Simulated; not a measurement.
# BaTiO3: molecular dynamics (part 1 of 2)

The run: molecular dynamics of BaTiO3 (R3m, 20 atoms in the cell). Method and program: DFT, r2SCAN, plane waves, PAW.

The structure derives from an entry of the Crystallography Open Database. The run did not end well. The geometry comes from this level: r2SCAN. It belongs to a series of runs on one base structure; here: NVT, Langevin thermostat at 1700 K. Figures and captions count atoms from 1; the log counts them from 0 in places.

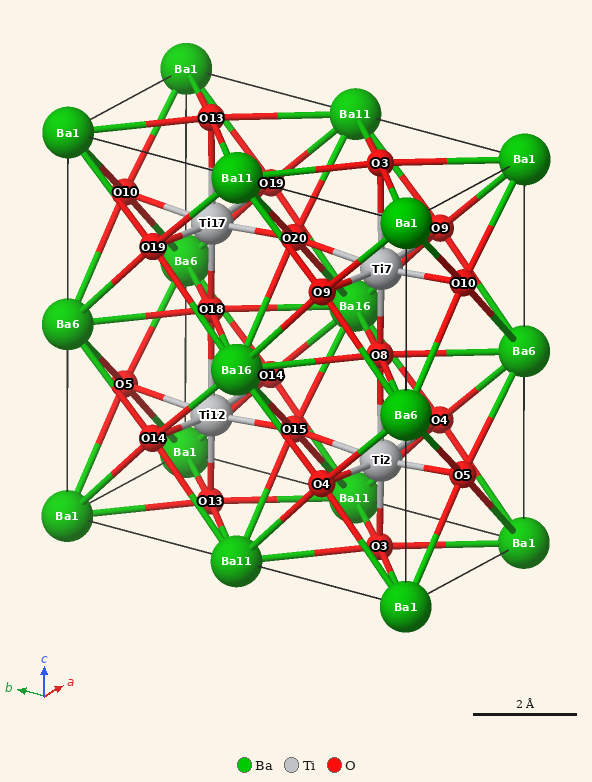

Figure 1. The input geometry (ball-and-stick view of the cell of the calculation, seen at an oblique angle; atoms are numbered from 1 in the order of the input).

Input
```yaml
crystal:
  lattice:
    - [2.8399983119, 1.6396737899, 2.3313532713]
    - [-5.6799966239, 3.2793475798, 4.6627065427]
    - [0.0, -6.5586951596, 4.6627065427]
  atoms:
    - { symbol: Ba, position: [-0.0032057836, -0.0016028918, -0.0016028918] }
    - { symbol: Ti, position: [0.4833346622, 0.2416673311, 0.2416673311] }
    - { symbol: O, position: [0.5098255459, 0.254912773, 0.0097100148] }
    - { symbol: O, position: [0.0194200296, 0.254912773, 0.254912773] }
    - { symbol: O, position: [0.5098255459, 0.0097100148, 0.254912773] }
    - { symbol: Ba, position: [-0.0032057836, -0.0016028918, 0.4983971082] }
    - { symbol: Ti, position: [0.4833346622, 0.2416673311, 0.7416673311] }
    - { symbol: O, position: [0.5098255459, 0.254912773, 0.5097100148] }
    - { symbol: O, position: [0.0194200296, 0.254912773, 0.754912773] }
    - { symbol: O, position: [0.5098255459, 0.0097100148, 0.754912773] }
    - { symbol: Ba, position: [-0.0032057836, 0.4983971082, -0.0016028918] }
    - { symbol: Ti, position: [0.4833346622, 0.7416673311, 0.2416673311] }
    - { symbol: O, position: [0.5098255459, 0.754912773, 0.0097100148] }
    - { symbol: O, position: [0.0194200296, 0.754912773, 0.254912773] }
    - { symbol: O, position: [0.5098255459, 0.5097100148, 0.254912773] }
    - { symbol: Ba, position: [-0.0032057836, 0.4983971082, 0.4983971082] }
    - { symbol: Ti, position: [0.4833346622, 0.7416673311, 0.7416673311] }
    - { symbol: O, position: [0.5098255459, 0.754912773, 0.5097100148] }
    - { symbol: O, position: [0.0194200296, 0.754912773, 0.754912773] }
    - { symbol: O, position: [0.5098255459, 0.5097100148, 0.754912773] }
kpoints:
  mp_grid: { grid: [4, 2, 2] }
hamiltonian:
  xc: r2scan
scf:
  occupations: { method: fermi_dirac, width: 0.146 }
md:
  ensemble: nvt_langevin
  temperature: 1700
  timestep: 1.5
  n_steps: 40
  initial_velocities: maxwell_boltzmann
  seed: 2758
```

Command:
```bash
dft run input.yaml --threads 4 --pin off --max-ram 5529MiB --backend cpu --events-out ev --progress --plain --runs-dir out
```

The program's output
```
Warning: md: disabling space-group detection — thermal motion breaks the input geometry's symmetry, so no spatial operation reduces the k-mesh or symmetrises the density; time reversal is kept, so that k and −k are solved as one point where they differ and the mesh holds both, and exact exchange and, on two spinor components, a DFT+U term hold to it where the run has them: on two components no moment then forms, and a state that bears one, which a typed moment (crystal.atoms[].spin; refused beside efield: under a hybrid functional) reaches, can lie lower, under hf by electronvolts; crystal.symmetry.detect: false (a key that needs symmetry detection or time reversal refuses this as the deck is read) with time_reversal: false beside it drops time reversal too
band count auto-derived: 102 (N_el = 160.0; filled up to band 80; 100 by the electrons, moments and atoms)
Engine: dft, aarch64-unknown-linux-gnu
Pseudopotentials: kind: paw
Pseudopotential: Ba, paw, valence charge 10, recommended cutoff 500 eV (meta_gga), Ba.paw
Pseudopotential: Ti, paw, valence charge 12, recommended cutoff 500 eV (meta_gga), Ti.paw
Pseudopotential: O, paw, valence charge 6, recommended cutoff 500 eV (meta_gga), O.paw
Functional definition: r2SCAN
  parameter k0 = 0.174
  parameter k1 = 0.065
  parameter a1 = 4.9479
  exchange = r2scan_x(k0 = k0, k1 = k1, a1 = a1)
  correlation = r2scan_c
Crystal: 20 atoms, lattice volume = 260.552 Å³
Basis set: ecut = 500 eV, 6619 PW (Γ), exchange–correlation on 120×240×240 points (64 copies of the dense FFT grid, shifted against one another)
Bands: 102, of which v1, the nominal top of the filled ones, is band 80 counted from 1 (79 counted from 0)
Symmetry: 1 space group operations
k-points: 12 of 16 (time reversal used)
Non-local potential: Ba, projectors of the file, l = 0: 3, l = 1: 2, l = 2: 2, l = 3: 2
Non-local potential: Ti, projectors of the file, l = 0: 3, l = 1: 2, l = 2: 3, l = 3: 1
Non-local potential: O, projectors of the file, l = 0: 2, l = 1: 2, l = 2: 1
PAW form: soft (Blöchl's): semilocal exchange-correlation on the pseudo side does not see the compensation charge
PAW frozen core: Ba, regenerated for the run's functional (the file was generated under x = pbe(κ = 0.804, μ = 0.2195149727645171), c = pbe(β = 0.06672455060314922))
PAW frozen core: Ti, regenerated for the run's functional (the file was generated under x = pbe(κ = 0.804, μ = 0.2195149727645171), c = pbe(β = 0.06672455060314922))
PAW frozen core: O, regenerated for the run's functional (the file was generated under x = pbe(κ = 0.804, μ = 0.2195149727645171), c = pbe(β = 0.06672455060314922))
PAW one-centre angular grid: Ba, 302 points (default); XC on 160 Gauss nodes
PAW one-centre angular grid: Ti, 590 points (default); XC on 160 Gauss nodes
PAW one-centre angular grid: O, 302 points (default); XC on 160 Gauss nodes
Initial density: superposition of atomic densities (neutral atoms: chi_scale 0, normalization atom), corrected by the library's trained network
Initial wavefunctions: pseudopotential atomic-orbital guess
Functional: x = r2scan, c = r2scan; τ floored in thin density (d = 2e-4 eV/Å³)
SCF iter   1: F=—  HF=-40734.953908 eV  |F-HF|=—  |Δ(HF+E_count)|=         —  Δρ=2.08e-2  dr2=1.41e0  dr2_τ=9.77e-1  ethr=1.77e-3  ⟨swp⟩=6.5  Hψ=5265  notcnv=0
preconditioner: auto → Resta (q_TF=auto, 2.515 Å⁻¹)  ε∞=4.8  [insulator: Δε(μ)=3.326 eV  Ē_g=13.357 eV  σ=0.146 eV  W_gap=1.00  n_scr=78 (ndim 8)  ℏωp=26.0 eV  f_vac=0.000  D(μ)=0.00/eV (n_scr^D=0)  ε∞_Penn≈4.8]
SCF iter   2: F=—  HF=-40735.372131 eV  |F-HF|=—  |Δ(HF+E_count)|=   4.18e-1  Δρ=1.10e-2  dr2=1.97e-1  dr2_τ=7.87e-2  ethr=8.84e-4  ⟨swp⟩=3.6  Hψ=2626  notcnv=0  defer=38
SCF iter   3: F=—  HF=-40735.345259 eV  |F-HF|=—  |Δ(HF+E_count)|=   2.69e-2  Δρ=3.55e-3  dr2=2.24e-2  dr2_τ=1.67e-3  ethr=1.23e-4  ⟨swp⟩=2.0  Hψ=1842  notcnv=0  defer=38
SCF iter   4: F=—  HF=-40735.342333 eV  |F-HF|=—  |Δ(HF+E_count)|=   2.93e-3  Δρ=1.50e-3  dr2=4.17e-3  dr2_τ=6.32e-4  ethr=1.40e-5  ⟨swp⟩=2.0  Hψ=1920  notcnv=0  defer=38
SCF iter   5: F=—  HF=-40735.341745 eV  |F-HF|=—  |Δ(HF+E_count)|=   5.87e-4  Δρ=3.29e-4  dr2=2.17e-4  dr2_τ=1.70e-5  ethr=2.61e-6  ⟨swp⟩=2.8  Hψ=1936  notcnv=0  defer=38
SCF iter   6: F=—  HF=-40735.341760 eV  |F-HF|=—  |Δ(HF+E_count)|=   1.47e-5  Δρ=8.49e-5  dr2=2.20e-5  dr2_τ=1.42e-6  ethr=1.36e-7  ⟨swp⟩=2.2  Hψ=1743  notcnv=0  defer=38
SCF iter   7: F=—  HF=-40735.341731 eV  |F-HF|=—  |Δ(HF+E_count)|=   2.92e-5  Δρ=3.88e-5  dr2=3.44e-6  dr2_τ=3.83e-7  ethr=1.37e-8  ⟨swp⟩=2.0  Hψ=1628  notcnv=0  defer=38
SCF iter   8: F=—  HF=-40735.341590 eV  |F-HF|=—  |Δ(HF+E_count)|=   1.41e-4  Δρ=8.50e-6  dr2=2.08e-7  dr2_τ=1.97e-8  ethr=2.15e-9  ⟨swp⟩=2.0  Hψ=1893  notcnv=0  defer=38
SCF iter   9: F=—  HF=-40735.341590 eV  |F-HF|=—  |Δ(HF+E_count)|=   1.13e-8  Δρ=3.55e-6  dr2=3.40e-8  dr2_τ=3.41e-9  ethr=1.30e-10  ⟨swp⟩=2.0  Hψ=1588  notcnv=0  defer=38
SCF iter  10: F=-40735.341590 eV  HF=-40735.341590 eV  |F-HF|=5.60e-10  |Δ(HF+E_count)|=   4.58e-9  Δρ=9.25e-7  dr2=1.76e-9  dr2_τ=3.41e-10  ethr=1.25e-11  ⟨swp⟩=4.0  Hψ=4061  notcnv=0
SCF 1 converged in 10 iterations: F = -40735.341590 eV  dr2 = 1.76e-9
  greatest PAW one-centre occupation: 0.999 electrons in one spin orbital (limit 2), on the Ti atom at site 1 (counted from 0), in its partial waves of l = 0
md step     0: t =     0.00 fs  T =  1615.0 K  F+E_penalty+E_count = -40735.34159003 eV  E_kin = 4.175098 eV  (10 SCF iters)
Initial density: handed on by an earlier stage of this run
Initial wavefunctions: those handed on with the density
iter 1 solved again at ethr=1.15e-5 eV; its pass at ethr=3.10e-3 eV (dr2=1.84e-2 eV) is discarded
SCF iter   1: F=—  HF=-40735.291861 eV  |F-HF|=—  |Δ(HF+E_count)|=         —  Δρ=2.97e-3  dr2=1.85e-2  dr2_τ=3.44e-1  ethr=1.15e-5  ⟨swp⟩=1.0  Hψ=6245  notcnv=0
preconditioner: auto → Resta (q_TF=auto, 2.515 Å⁻¹)  ε∞=5.0  [insulator: Δε(μ)=2.865 eV  Ē_g=12.991 eV  σ=0.146 eV  W_gap=1.00  n_scr=78 (ndim 8)  ℏωp=26.0 eV  f_vac=0.000  D(μ)=0.00/eV (n_scr^D=0)  ε∞_Penn≈5.0]
SCF iter   2: F=—  HF=-40735.302961 eV  |F-HF|=—  |Δ(HF+E_count)|=   1.11e-2  Δρ=1.48e-3  dr2=3.71e-3  dr2_τ=5.96e-4  ethr=1.15e-5  ⟨swp⟩=2.1  Hψ=2123  notcnv=0
SCF iter   3: F=—  HF=-40735.303076 eV  |F-HF|=—  |Δ(HF+E_count)|=   1.15e-4  Δρ=7.79e-4  dr2=1.38e-3  dr2_τ=1.60e-4  ethr=2.32e-6  ⟨swp⟩=2.0  Hψ=1676  notcnv=0
SCF iter   4: F=—  HF=-40735.303126 eV  |F-HF|=—  |Δ(HF+E_count)|=   5.02e-5  Δρ=2.90e-4  dr2=1.97e-4  dr2_τ=3.50e-5  ethr=8.62e-7  ⟨swp⟩=2.0  Hψ=1814  notcnv=0
SCF iter   5: F=—  HF=-40735.303134 eV  |F-HF|=—  |Δ(HF+E_count)|=   7.33e-6  Δρ=9.08e-5  dr2=1.45e-5  dr2_τ=2.35e-6  ethr=1.23e-7  ⟨swp⟩=2.0  Hψ=1903  notcnv=0
SCF iter   6: F=—  HF=-40735.302988 eV  |F-HF|=—  |Δ(HF+E_count)|=   1.45e-4  Δρ=4.02e-5  dr2=3.08e-6  dr2_τ=4.70e-7  ethr=9.08e-9  ⟨swp⟩=2.0  Hψ=1903  notcnv=0
SCF iter   7: F=—  HF=-40735.302989 eV  |F-HF|=—  |Δ(HF+E_count)|=   9.87e-7  Δρ=1.14e-5  dr2=2.82e-7  dr2_τ=3.94e-8  ethr=1.92e-9  ⟨swp⟩=2.0  Hψ=1892  notcnv=0
SCF iter   8: F=—  HF=-40735.302989 eV  |F-HF|=—  |Δ(HF+E_count)|=   6.06e-8  Δρ=6.78e-6  dr2=1.10e-7  dr2_τ=1.22e-8  ethr=1.77e-10  ⟨swp⟩=2.0  Hψ=2107  notcnv=0
SCF iter   9: F=-40735.302989 eV  HF=-40735.302989 eV  |F-HF|=7.28e-12  |Δ(HF+E_count)|=   1.29e-9  Δρ=2.09e-6  dr2=9.21e-9  dr2_τ=1.34e-9  ethr=1.25e-11  ⟨swp⟩=3.0  Hψ=4753  notcnv=0
SCF 2 converged in 9 iterations: F = -40735.302989 eV  dr2 = 9.21e-9
  greatest PAW one-centre occupation: 1.000 electrons in one spin orbital (limit 2), on the Ti atom at site 16 (counted from 0), in its partial waves of l = 1
md step     1: t =     1.50 fs  T =  1598.6 K  F+E_penalty+E_count = -40735.30298925 eV  E_kin = 4.132581 eV  (9 SCF iters)
[... from here on the SCF iterations and repeated set-up lines of each step are left out, up to the last step ...]
SCF 3 converged in 9 iterations: F = -40735.190750 eV  dr2 = 1.56e-8
md step     2: t =     3.00 fs  T =  1494.9 K  F+E_penalty+E_count = -40735.19075044 eV  E_kin = 3.864561 eV  (9 SCF iters)
SCF 4 converged in 9 iterations: F = -40735.019977 eV  dr2 = 8.34e-9
md step     3: t =     4.50 fs  T =  1381.7 K  F+E_penalty+E_count = -40735.01997678 eV  E_kin = 3.572041 eV  (9 SCF iters)
SCF 5 converged in 9 iterations: F = -40734.802332 eV  dr2 = 8.46e-9
md step     4: t =     6.00 fs  T =  1270.1 K  F+E_penalty+E_count = -40734.80233203 eV  E_kin = 3.283570 eV  (9 SCF iters)
SCF 6 converged in 7 iterations: F = -40734.567718 eV  dr2 = 1.20e-8
md step     5: t =     7.50 fs  T =  1107.5 K  F+E_penalty+E_count = -40734.56771838 eV  E_kin = 2.863051 eV  (7 SCF iters)
SCF 7 converged in 7 iterations: F = -40734.339093 eV  dr2 = 8.56e-9
md step     6: t =     9.00 fs  T =  1024.3 K  F+E_penalty+E_count = -40734.33909335 eV  E_kin = 2.648048 eV  (7 SCF iters)
SCF 8 converged in 7 iterations: F = -40734.107540 eV  dr2 = 3.26e-9
md step     7: t =    10.50 fs  T =  1048.2 K  F+E_penalty+E_count = -40734.10753992 eV  E_kin = 2.709919 eV  (7 SCF iters)
SCF 9 converged in 7 iterations: F = -40733.882663 eV  dr2 = 1.34e-8
md step     8: t =    12.00 fs  T =   969.1 K  F+E_penalty+E_count = -40733.88266267 eV  E_kin = 2.505389 eV  (7 SCF iters)
SCF 10 converged in 7 iterations: F = -40733.702359 eV  dr2 = 1.71e-8
md step     9: t =    13.50 fs  T =   802.0 K  F+E_penalty+E_count = -40733.70235894 eV  E_kin = 2.073282 eV  (7 SCF iters)
SCF 11 converged in 9 iterations: F = -40733.576005 eV  dr2 = 5.17e-9
md step    10: t =    15.00 fs  T =   831.1 K  F+E_penalty+E_count = -40733.57600534 eV  E_kin = 2.148631 eV  (9 SCF iters)
SCF 12 converged in 7 iterations: F = -40733.485429 eV  dr2 = 2.84e-9
md step    11: t =    16.50 fs  T =   934.7 K  F+E_penalty+E_count = -40733.48542922 eV  E_kin = 2.416293 eV  (7 SCF iters)
SCF 13 converged in 7 iterations: F = -40733.421582 eV  dr2 = 1.65e-8
md step    12: t =    18.00 fs  T =   830.2 K  F+E_penalty+E_count = -40733.42158207 eV  E_kin = 2.146355 eV  (7 SCF iters)
SCF 14 converged in 7 iterations: F = -40733.379479 eV  dr2 = 4.46e-9
md step    13: t =    19.50 fs  T =   849.5 K  F+E_penalty+E_count = -40733.37947920 eV  E_kin = 2.196153 eV  (7 SCF iters)
SCF 15 converged in 8 iterations: F = -40733.350311 eV  dr2 = 1.79e-9
md step    14: t =    21.00 fs  T =   848.7 K  F+E_penalty+E_count = -40733.35031128 eV  E_kin = 2.193962 eV  (8 SCF iters)
SCF 16 converged in 8 iterations: F = -40733.312935 eV  dr2 = 3.18e-9
md step    15: t =    22.50 fs  T =   920.2 K  F+E_penalty+E_count = -40733.31293482 eV  E_kin = 2.378880 eV  (8 SCF iters)
SCF 17 converged in 7 iterations: F = -40733.264348 eV  dr2 = 5.12e-9
md step    16: t =    24.00 fs  T =   967.3 K  F+E_penalty+E_count = -40733.26434845 eV  E_kin = 2.500601 eV  (7 SCF iters)
SCF 18 converged in 8 iterations: F = -40733.199137 eV  dr2 = 3.06e-9
md step    17: t =    25.50 fs  T =   930.6 K  F+E_penalty+E_count = -40733.19913696 eV  E_kin = 2.405774 eV  (8 SCF iters)
SCF 19 converged in 7 iterations: F = -40733.132211 eV  dr2 = 1.33e-8
md step    18: t =    27.00 fs  T =   917.1 K  F+E_penalty+E_count = -40733.13221070 eV  E_kin = 2.370875 eV  (7 SCF iters)
SCF 20 converged in 8 iterations: F = -40733.089602 eV  dr2 = 1.47e-9
md step    19: t =    28.50 fs  T =   950.5 K  F+E_penalty+E_count = -40733.08960211 eV  E_kin = 2.457353 eV  (8 SCF iters)
SCF 21 converged in 9 iterations: F = -40733.051394 eV  dr2 = 1.08e-8
md step    20: t =    30.00 fs  T =   871.5 K  F+E_penalty+E_count = -40733.05139414 eV  E_kin = 2.253079 eV  (9 SCF iters)
SCF 22 converged in 7 iterations: F = -40733.013551 eV  dr2 = 1.08e-8
md step    21: t =    31.50 fs  T =   794.2 K  F+E_penalty+E_count = -40733.01355057 eV  E_kin = 2.053291 eV  (7 SCF iters)
SCF 23 converged in 7 iterations: F = -40732.977227 eV  dr2 = 7.23e-9
md step    22: t =    33.00 fs  T =   787.0 K  F+E_penalty+E_count = -40732.97722685 eV  E_kin = 2.034552 eV  (7 SCF iters)
SCF 24 converged in 7 iterations: F = -40732.960638 eV  dr2 = 7.90e-9
md step    23: t =    34.50 fs  T =   803.9 K  F+E_penalty+E_count = -40732.96063759 eV  E_kin = 2.078292 eV  (7 SCF iters)
SCF 25 converged in 7 iterations: F = -40732.959582 eV  dr2 = 1.57e-8
md step    24: t =    36.00 fs  T =   836.6 K  F+E_penalty+E_count = -40732.95958208 eV  E_kin = 2.162718 eV  (7 SCF iters)
SCF 26 converged in 7 iterations: F = -40732.963662 eV  dr2 = 1.06e-8
md step    25: t =    37.50 fs  T =   861.3 K  F+E_penalty+E_count = -40732.96366193 eV  E_kin = 2.226740 eV  (7 SCF iters)
SCF 27 converged in 7 iterations: F = -40732.979435 eV  dr2 = 7.01e-9
md step    26: t =    39.00 fs  T =   965.0 K  F+E_penalty+E_count = -40732.97943479 eV  E_kin = 2.494732 eV  (7 SCF iters)
SCF 28 converged in 7 iterations: F = -40732.993185 eV  dr2 = 5.37e-9
```

The r2SCAN dynamics run behind this (20 atoms in its input) was stopped at its time limit after 7.6 min of wall time on 4 threads of Arm Neoverse V1, with a peak memory of 1.5 GiB. The host was shared with other jobs. The program was a development build.
